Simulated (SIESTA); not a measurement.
# A series of single points on KF

System: KF (Fm-3m, 2 atoms in the cell).
Method: Kohn-Sham DFT of a periodic cell, PBE, PseudoDojo 0.4 standard, converted to PSML, no spin polarisation (SIESTA 5.4.2).

The 7 runs differ only in the geometry, by an even scaling of the cell at fixed fractional positions. The structure derives from an entry of the Crystallography Open Database.

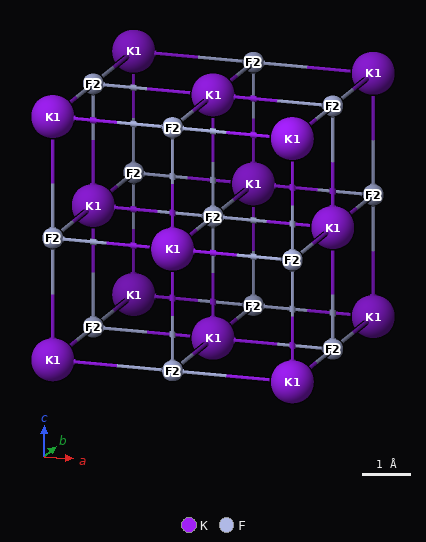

Figure 1. The structure of run 4 (ball-and-stick view of the cell 4 times as large as that of the calculation, set on its symmetry axes, seen slightly off an axis; atoms are numbered from 1 in the order of the input). An atom can appear more than once, as a periodic image.

### Input of run 4
```
SystemName                      Carobbiite
SystemLabel                     KF
NumberOfSpecies                 2
NumberOfAtoms                   2
%block ChemicalSpeciesLabel
  1  19 K
  2   9 F
%endblock ChemicalSpeciesLabel

LatticeConstant                 1.0 Ang
%block LatticeVectors
     0.0000000000     2.6718500000     2.6718500000
     2.6718500000     0.0000000000     2.6718500000
     2.6718500000     2.6718500000     0.0000000000
%endblock LatticeVectors
AtomicCoordinatesFormat         Fractional
%block AtomicCoordinatesAndAtomicSpecies
     0.0000000000     0.0000000000     0.0000000000  1  K
     0.5000000000     0.5000000000     0.5000000000  2  F
%endblock AtomicCoordinatesAndAtomicSpecies

%block kgrid.MonkhorstPack
    9   0   0  0.0
    0   9   0  0.0
    0   0   9  0.0
%endblock kgrid.MonkhorstPack
XC.Functional                   GGA
XC.Authors                      PBE
PAO.BasisSize                   DZP
PAO.EnergyShift                 0.003 Ry
Mesh.Cutoff                     800 Ry
OccupationFunction              FD
ElectronicTemperature           0.05 eV
MaxSCFIterations                120
SCF.MustConverge                false
SCF.Mixer.Method                Pulay
SCF.Mixer.Weight                0.25
SCF.Mixer.History               8
SCF.DM.Tolerance                5.0e-05
SCF.H.Tolerance                 1.0e-03 eV
WriteForces                     true
Charge.Mulliken                 end
Charge.Hirshfeld                end
Charge.Voronoi                  end
SaveRho                         true
SaveElectrostaticPotential      true
%block PAO.Basis
  K 5
  n=3 0 2
    3.889 0.000
  n=4 0 2
    9.500 0.000
  n=3 1 2
    4.612 0.000
  n=4 1 1
    9.500
  n=3 2 1
    7.000
%endblock PAO.Basis
```

Command:
```bash
siesta KF.fdf > KF.out 2>&1
```

Lattice vectors (Å) and fractional positions of run 4:
```
   0.000000    2.671850    2.671850
   2.671850    0.000000    2.671850
   2.671850    2.671850    0.000000
K   0.000000  0.000000  0.000000
F   0.500000  0.500000  0.500000
```

Run 6 has the same physical settings and fractional positions; its lattice vectors (Å) are:
```
   0.000000    2.707010    2.707010
   2.707010    0.000000    2.707010
   2.707010    2.707010    0.000000
```

### Results, with one run withheld

| run | volume per atom (Å³) | free energy per atom, from the lowest run given (meV) | pressure (GPa) | gap on the mesh (eV) |
| --- | --- | --- | --- | --- |
| 1 | 17.929 | 16.69 | 3.61 | 6.50 |
| 2 | 18.311 | 9.36 | 2.56 | 6.38 |
| 3 | 18.692 | 4.29 | 1.72 | 6.27 |
| 4 | 19.074 | 1.22 | 0.87 | 6.16 |
| 5 | 19.455 | 0.00 | 0.17 | 6.06 |
| 6 | 19.837 | ? | ? | ? |
| 7 | 20.218 | 2.09 | −1.05 | 5.86 |

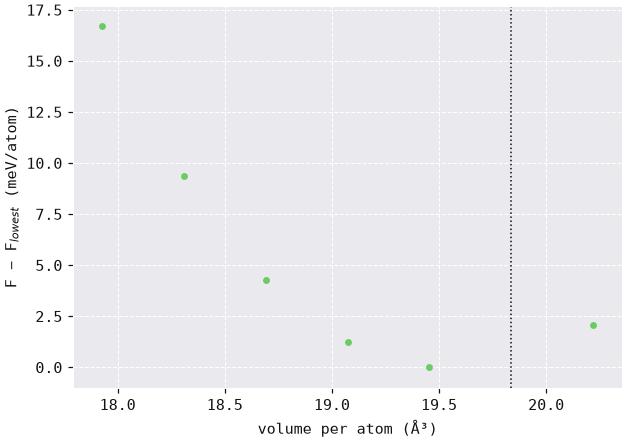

Figure 2. Free energy per atom of the runs given; the dotted line marks run 6.

What should run 6 give?

A cubic polynomial in V^(−2/3) (the Birch–Murnaghan form), fitted to the 6 runs given, misses them by at most 0.02 meV per atom. With x = V^(−2/3) − 0.14083 Å⁻², it reads F = 2.2283 + 1504.7 x + 2.4872e+05 x² + 8.507e+05 x³ (meV per atom). At run 6 it gives 0.33 meV per atom, and the run itself gives 0.31. The slope of the fit gives a pressure −dF/dV of −0.45 GPa there, and the run prints −0.44 GPa. The fit has its minimum at 19.558 Å³ per atom, where V d²F/dV² gives 33.3 GPa: the bulk modulus at this level, since symmetry fixes the shape and the positions. The gap on the mesh goes, without turning, from 6.50 eV in run 1 to 5.86 eV in run 7; run 6 has 5.96 eV. These are gaps of this functional on this mesh, which can miss the band edges; they aren't the measured gap.

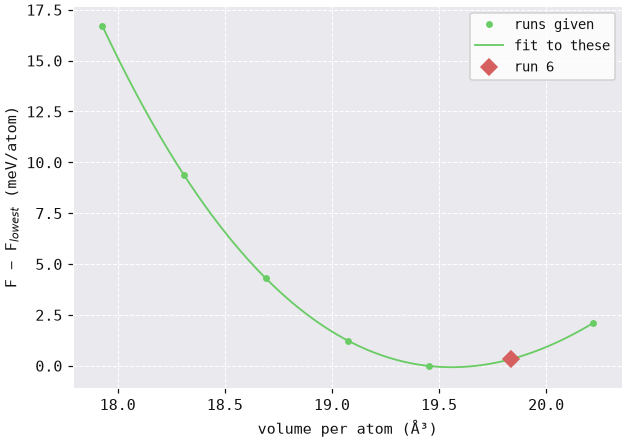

Figure 3. The fit and the withheld run.

### Some lines of the output (run 6)
```
[...]
outcell: Cell volume (Ang**3)        :     39.6734
stepf: Fermi-Dirac step function
siesta: Etot    =     -1490.222663
siesta: FreeEng =     -1490.222663
        iscf     Eharris(eV)        E_KS(eV)     FreeEng(eV)     dDmax    Ef(eV) dHmax(eV)
siesta: E_KS(eV) =            -1491.6126
siesta: E_KS - E_eggbox =     -1491.6126
siesta: Etot    =     -1491.612650
siesta: FreeEng =     -1491.612650
siesta:         Fermi =      -7.687154
siesta: Cell volume =         39.673412 Ang**3
    Orbital volume contribution        =           2.275989 eV
```

Notes: Points of doubt noted for this run: mulliken charges mean little with such far-reaching orbitals. With a small basis of atomic orbitals these values can differ much from converged plane-wave results.

Time and hardware: 7 timed runs behind this (PBE single point; inputs of 2 atoms) needed 32 to 40 s of wall time each (median 36 s), on one thread of Arm Neoverse V2. The hosts were shared with other jobs.
